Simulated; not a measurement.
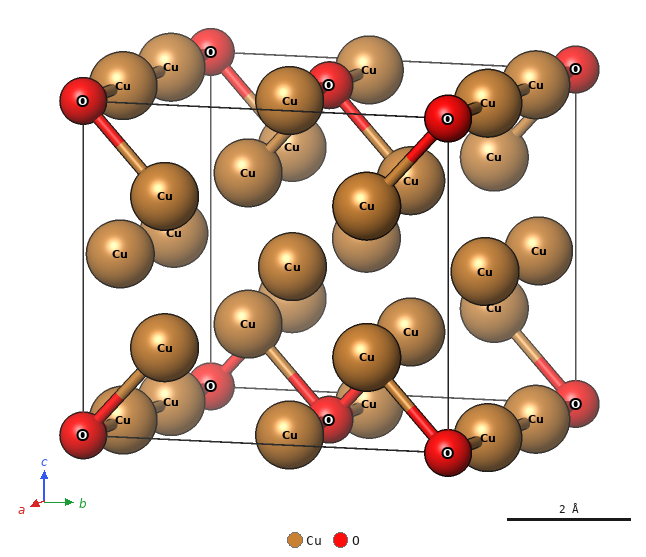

An orthographic ball-and-stick view of the structure, slightly off an axis. Atoms at the boundary of the conventional unit cell (the box) are drawn once for each face, edge or corner they touch.

Size of the cell: a = 6.220 Å, b = 6.300 Å, c = 5.496 Å, α = 90.00°, β = 90.00°, γ = 90.00°.

The composition is Cu8O.

To which lattice type does it belong?

Answer. Base-centred orthorhombic.

Name the space group.

Answer. Cmmm (No. 65), with Cu on 4g, Cu on 4h, Cu on 8n and O on 2a.

The starting point was a structure listed in the Materials Project. Relaxation method: unnamed code, DFT PBE, scalar-relativistic, plane waves, PAW.

Time and hardware: the PBE cell relaxation behind this took 7.6 min of wall time on 4 threads of Arm Neoverse V2. Shared host; development build.
